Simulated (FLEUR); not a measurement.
# Fe: 5 runs along one coordinate

System: Fe (1 atom in the cell).
Method: Kohn-Sham DFT of a periodic cell, SCAN, all-electron, spin-polarised (FLEUR MaX-R8.1 (later development tree)).

The 5 runs differ only in the geometry, by an even scaling of the cell at fixed fractional positions. The structure derives from an entry of the Crystallography Open Database.

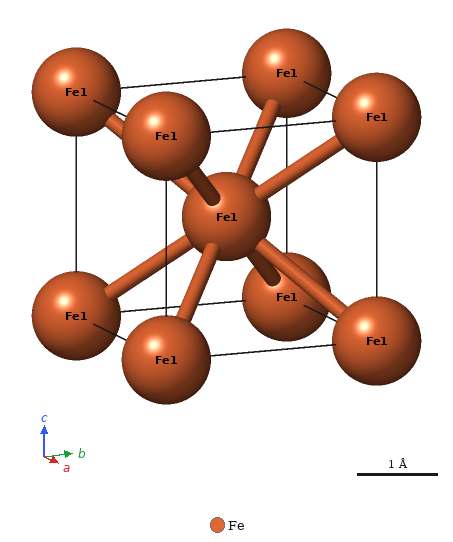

Figure 1. The structure of run 3 (ball-and-stick view of the cell 2 times as large as that of the calculation, set on its symmetry axes, seen slightly off an axis; atoms are numbered from 1 in the order of the input).

**Input of run 3**
```
<?xml version="1.0" encoding="UTF-8" standalone="no"?>
<fleurInput fleurInputVersion="0.39">
   <comment>
      Fe                                                                                                  
   </comment>
   <calculationSetup>
      <cutoffs Kmax="4.58" Gmax="14.2" GmaxXC="14.2" numbands="0"/>
      <scfLoop itmax="60" minDistance="0.00001" maxIterBroyd="15" imix="Anderson" alpha="0.05" precondParam="0.0" spinf="2.0" sdNocoIR="T"/>
      <coreElectrons ctail="F" frcor="F" kcrel="0" coretail_lmax="0"/>
      <xcFunctional name="LibXC" relativisticCorrections="F">
         <LibXCName exchange="mgga_x_scan" correlation="mgga_c_scan"/>
         <AuxGGA exchange="117" correlation="130"/>
      </xcFunctional>
      <magnetism jspins="2"/>
      <soc l_soc="F" theta="0.0" phi="0.0" spav="F"/>
      <expertModes spex="0" secvar="F"/>
      <geometryOptimization l_f="F" forcealpha="1.0" forcemix="BFGS" epsdisp="0.00001" epsforce="0.00001"/>
      <ldaU l_linMix="F" mixParam="0.05" spinf="1.0"/>
   </calculationSetup>
   <cell>
      <bzIntegration valenceElectrons="16.0" mode="hist" fermiSmearingEnergy="0.00183747">
         <kPointListSelection listName="default-1"/>
         <!-- k-points included here -->
         <xi:include xmlns:xi="http://www.w3.org/2001/XInclude" href="kpts.xml"> </xi:include>
      </bzIntegration>
      <!-- symmetry operations included here -->
      <xi:include xmlns:xi="http://www.w3.org/2001/XInclude" href="sym.xml"> </xi:include>
      <bulkLattice scale="1.0000000000">
         <bravaisMatrix>
            <row-1>   -2.7268747977977998     2.7268747977977998     2.7268747977977998</row-1>
            <row-2>    2.7268747977977998    -2.7268747977977998     2.7268747977977998</row-2>
            <row-3>    2.7268747977977998     2.7268747977977998    -2.7268747977977998</row-3>
         </bravaisMatrix>
      </bulkLattice>
   </cell>
   <atomSpecies>
      <species name="Iron (Fe) 3.000" element="Fe" atomicNumber="26">
         <mtSphere radius="2.14" gridPoints="725" logIncrement="0.017"/>
         <atomicCutoffs lmax="9" lnonsphr="7"/>
         <electronConfig flipSpins="F">
            <coreConfig>(1s1/2) (2s1/2) (2p1/2) (2p3/2)</coreConfig>
            <valenceConfig>(3s1/2) (3p1/2) (3p3/2) (4s1/2) (3d3/2) (3d5/2)</valenceConfig>
            <stateOccupation state="(3d3/2)" spinUp="1.5" spinDown="0.9"/>
            <stateOccupation state="(3d5/2)" spinUp="3.0" spinDown="0.6"/>
         </electronConfig>
         <energyParameters s="4" p="4" d="3" f="4"/>
         <lo type="SCLO" l="0" n="3" eDeriv="0"/>
         <lo type="SCLO" l="1" n="3" eDeriv="0"/>
         <lo type="SCLO" l="1" n="3" eDeriv="1"/>
         <lo type="SCLO" l="2" n="3" eDeriv="2"/>
         <lo type="SCLO" l="3" n="4" eDeriv="2"/>
      </species>
   </atomSpecies>
   <atomGroups>
      <atomGroup species="Iron (Fe) 3.000">
         <relPos label="                   1">.0000000000 .0000000000 .0000000000</relPos>
         <force calculate="T" relaxXYZ="TTT"/>
      </atomGroup>
   </atomGroups>
   <output dos="F" band="F" slice="F">
      <checks vchk="F" cdinf="F"/>
      <bandDOS minEnergy="-.5*Htr" maxEnergy="0.5*Htr" sigma="0.015" storeEVData="T"/>
      <vacuumDOS vacdos="F" integ="F" star="F" nstars="0" locx1="0.0" locy1="0.0" locx2="0.0" locy2="0.0" nstm="0" tworkf="0.0"/>
      <unfoldingBand unfoldBand="F" supercellX="1" supercellY="1" supercellZ="1"/>
      <plotting iplot="0" polar="F">
         <plot TwoD="T" vec1="  1.0  0.0  0.0" vec2="  0.0  1.0  0.0" vec3="  0.0  0.0  1.0" zero="  0.0  0.0  0.0" file="plot"/>
      </plotting>
      <chargeDensitySlicing numkpt="0" minEigenval="0.0" maxEigenval="0.0" nnne="0" pallst="F"/>
      <specialOutput eonly="F"/>
      <moessbauerParams electricFieldGradient="T" isomerShift="T" coreHyperfine="T" valenceHyperfine="T"/>
      <magneticCircularDichroism mcd="F" energyLo="-10.0" energyUp="0.0"/>
   </output>
  <!-- We include the file relax.xml here to enable relaxations (see documentation) -->
  <xi:include xmlns:xi="http://www.w3.org/2001/XInclude" href="relax.xml"> <xi:fallback/> </xi:include>
</fleurInput>
```

Command:
```bash
inpgen -f crystal.txt -profile fastHighL; fleur_MPI
```

Lattice vectors (Å) and fractional positions of run 3:
```
  -1.443000    1.443000    1.443000
   1.443000   -1.443000    1.443000
   1.443000    1.443000   -1.443000
Fe  0.000000  0.000000  0.000000
```

Run 4 has the same physical settings and fractional positions; its lattice vectors (Å) are:
```
  -1.461989    1.461989    1.461989
   1.461989   -1.461989    1.461989
   1.461989    1.461989   -1.461989
```

**Results, with one run withheld**

```csv
run,volume per atom (Å³),"free energy per atom, from the lowest run given (meV)"
1,11.298,5.02
2,11.538,0.00
3,12.019,8.66
4,12.499,?
5,12.740,59.30
```

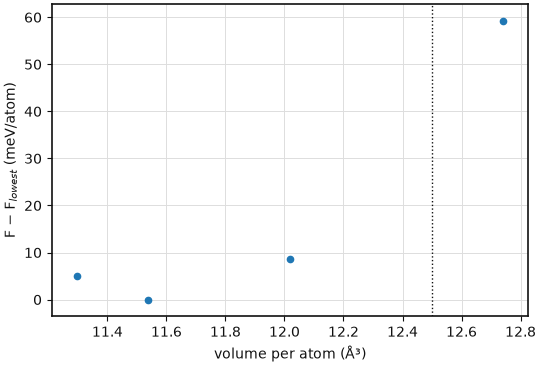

Figure 2. Free energy per atom of the runs given; the dotted line marks run 4.

Fit the runs given and predict run 4.

A quadratic polynomial in V^(−2/3) (the Birch–Murnaghan form), fitted to the 4 runs given, misses them by at most 0.04 meV per atom. With x = V^(−2/3) − 0.19209 Å⁻², it reads F = 3.7623 − 2593.9 x + 4.2697e+05 x² (meV per atom). At run 4 it gives 37.99 meV per atom, and the run itself gives 38.36. The fit has its minimum at 11.602 Å³ per atom, where V d²F/dV² gives 200 GPa: the bulk modulus at this level, since symmetry fixes the shape and the positions.

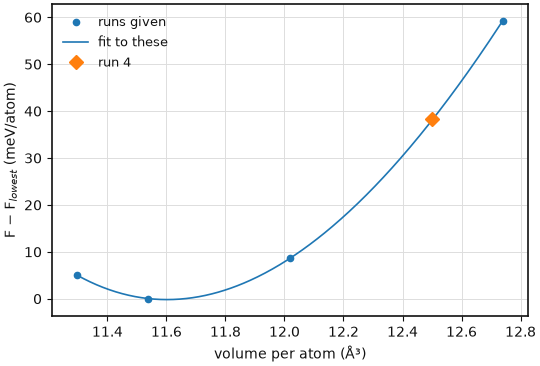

Figure 3. The fit and the withheld run.

**End of the output (run 4)**
```
[...]
The functional 'Perdew, Burke & Ernzerhof' is a correlation functional, it belongs to the 'GGA' family and is defined in the reference(s):
[1] J. P. Perdew, K. Burke, and M. Ernzerhof.,  Phys. Rev. Lett. 77, 3865 (1996)
[2] J. P. Perdew, K. Burke, and M. Ernzerhof.,  Phys. Rev. Lett. 78, 1396 (1997)
 Using same functional for VXC and EXC

 Iteration:    20   Distance:       0.00004083 me/bohr^3
The functional 'Hammer, Hansen, and Norskov' is an exchange functional, it belongs to the 'GGA' family and is defined in the reference(s):
[1] B. Hammer, L. B. Hansen, and J. K. Nørskov.,  Phys. Rev. B 59, 7413 (1999)
The functional 'Perdew, Burke & Ernzerhof' is a correlation functional, it belongs to the 'GGA' family and is defined in the reference(s):
[1] J. P. Perdew, K. Burke, and M. Ernzerhof.,  Phys. Rev. Lett. 77, 3865 (1996)
[2] J. P. Perdew, K. Burke, and M. Ernzerhof.,  Phys. Rev. Lett. 78, 1396 (1997)
 Using same functional for VXC and EXC

 Iteration:    21   Distance:       0.00005641 me/bohr^3
The functional 'Hammer, Hansen, and Norskov' is an exchange functional, it belongs to the 'GGA' family and is defined in the reference(s):
[1] B. Hammer, L. B. Hansen, and J. K. Nørskov.,  Phys. Rev. B 59, 7413 (1999)
The functional 'Perdew, Burke & Ernzerhof' is a correlation functional, it belongs to the 'GGA' family and is defined in the reference(s):
[1] J. P. Perdew, K. Burke, and M. Ernzerhof.,  Phys. Rev. Lett. 77, 3865 (1996)
[2] J. P. Perdew, K. Burke, and M. Ernzerhof.,  Phys. Rev. Lett. 78, 1396 (1997)
 Using same functional for VXC and EXC

 Iteration:    22   Distance:       0.00001788 me/bohr^3
The functional 'Hammer, Hansen, and Norskov' is an exchange functional, it belongs to the 'GGA' family and is defined in the reference(s):
[1] B. Hammer, L. B. Hansen, and J. K. Nørskov.,  Phys. Rev. B 59, 7413 (1999)
The functional 'Perdew, Burke & Ernzerhof' is a correlation functional, it belongs to the 'GGA' family and is defined in the reference(s):
[1] J. P. Perdew, K. Burke, and M. Ernzerhof.,  Phys. Rev. Lett. 77, 3865 (1996)
[2] J. P. Perdew, K. Burke, and M. Ernzerhof.,  Phys. Rev. Lett. 78, 1396 (1997)
 Using same functional for VXC and EXC

 Iteration:    23   Distance:       0.00000351 me/bohr^3

 ********************************************************************
 Run finished successfully
 Stop message:
   all done
 ********************************************************************
```

Cost: 5 timed runs behind this (SCAN equation of state) took 25 to 38 s of wall time each (median 29 s), on one thread of AMD EPYC 9R45 (Zen 5). The hosts were shared with other jobs.
